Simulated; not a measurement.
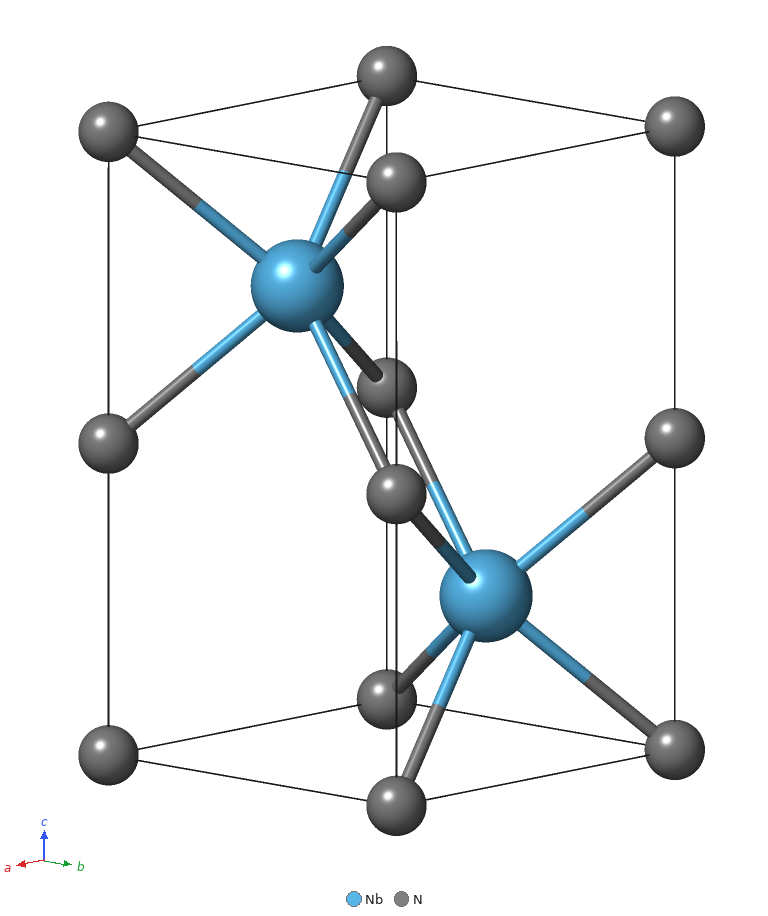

View from a general direction, drawn as a ball-and-stick model. The edges of the conventional unit cell are marked.

NbN, space group P6_3/mmc (No. 194), a = 2.97 Å, b = 2.97 Å, c = 5.98 Å, α = 90.00°, β = 90.00°, γ = 120.00°.

Setup: unnamed code, DFT PBE, scalar-relativistic, plane waves, PAW; a cutoff energy of 420 eV, k-points on an 18×18×10 grid, Gaussian smearing of 0.15 eV, no spin polarisation.

**Is the electronic structure metallic or gapped?**

A metal: bands cross the Fermi level.

**Would the cell expand or shrink if it could?**

The computed pressure is -16.0 GPa (stretched: it would shrink). The stress isn't hydrostatic: its largest component is 37.9 GPa in size.

The cell started as a structure as deposited in the Crystallography Open Database. The cell was then strained or its atoms displaced on purpose. It went into a calculation with the program.

At this level of theory the cell isn't at rest (stretched, at -16 GPa), so its distances can differ from those at equilibrium, the more so the softer the solid.

Run time: the PBE single point behind this (4 atoms in its input) took 2.6 s on one thread (processor not recorded). The program was a development build.
